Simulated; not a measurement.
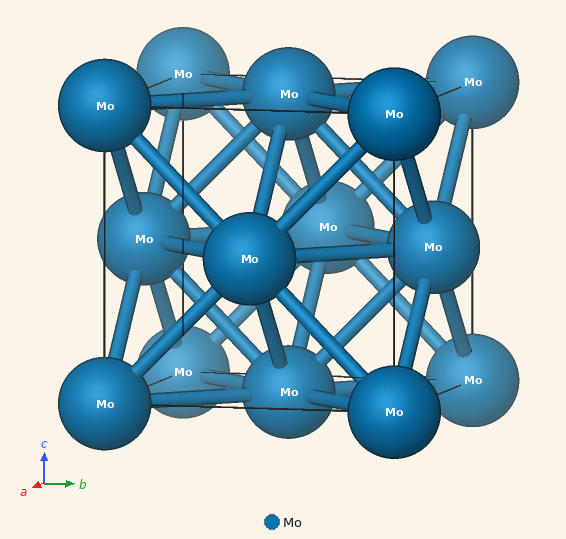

Structure drawing (ball-and-stick), viewed slightly off an axis. The conventional unit cell is outlined; an atom on or near a face, edge or corner is repeated at each equivalent position.

The cell is given by a = 3.975 Å, b = 3.975 Å, c = 3.975 Å, α = 90.00°, β = 90.00°, γ = 90.00°.

Bond cut-offs: Mo–Mo up to 3.15 Å (cut-off distances).

**How many atoms make up the cell?**

4 (molybdenum), counting shared atoms by their share.

**What lattice type does the structure have?**

Face-centred cubic.

**What space-group symmetry does the structure have?**

Fm-3m (No. 225), with Mo on 4a.

**What structure family is shown?**

Face-centred cubic (Cu type).

**What kind of network do the bonds form?**

The bonds build a three-dimensional framework.

The structure was taken from a structure as deposited in the Crystallography Open Database. The cell was then strained or its atoms displaced on purpose. It was run through an electronic-structure code as a DFT input.

The PBEsol single point behind this took 3.9 s of wall time on one thread (processor not recorded). Launch command: `dft run input.yaml --threads 1 --pin off --max-ram 1331MiB --backend cpu --events-out ev --progress --plain --runs-dir out`. The program was a development build.
